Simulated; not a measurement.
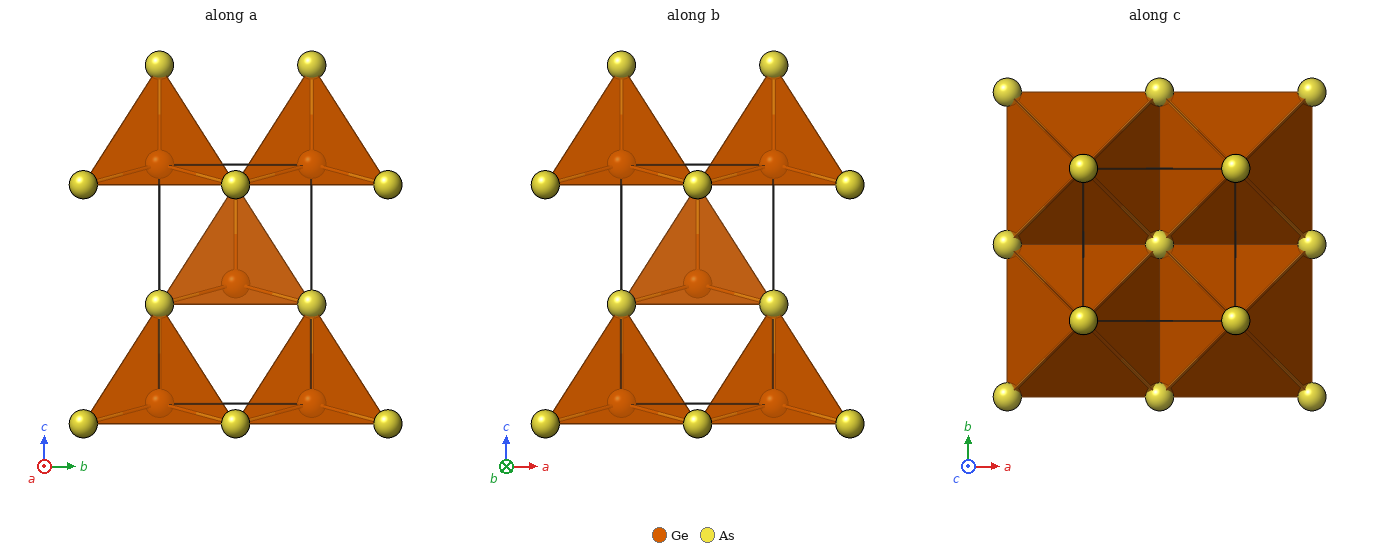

Structure drawing (polyhedral), viewed along the a axis, along the b axis and along the c axis. The conventional unit cell is outlined; an atom on or near a face, edge or corner is repeated at each equivalent position. Some atoms of the next cells are drawn as well.

Unit-cell dimensions: a = 3.57 Å, b = 3.57 Å, c = 5.61 Å, α = 90.00°, β = 90.00°, γ = 90.00°.

A stick is drawn for As–Ge up to 2.93 Å (cut-off distances).

The composition is GeAs.

State the lattice type.

Answer. Body-centred tetragonal.

What space-group symmetry does the structure have?

Answer. I4mm (No. 107), with Ge on 2a and As on 2a.

How many neighbours does As have, and of what kind?

Answer. Five Ge in a distorted square pyramidal arrangement at about 2.3 to 2.6 Å.

Give the coordination environment of Ge.

Answer. Five As in a distorted square pyramidal arrangement at about 2.3 to 2.6 Å.

Name the polyhedra and say how they connect.

Answer. The polyhedra are GeAs5 square pyramids; they share corners and edges.

Starting structure: a structure as deposited in the Crystallography Open Database. Earlier steps of the study may have refined or changed the cell and positions. The program was used for an electronic-structure calculation on it.

At this level of theory the cell isn't at rest (compressed, at 16 GPa and force components up to 1.3 eV/Å), so its distances can differ from those at equilibrium, the more so the softer the solid.

The PBE single point behind this (2 atoms in its input) took 5.6 s (wall time) on one thread (processor not recorded). Launch command: `dft run input.yaml --threads 1 --pin off --max-ram 1331MiB --backend cpu --events-out ev --progress --plain --runs-dir out`. The program was a development build.
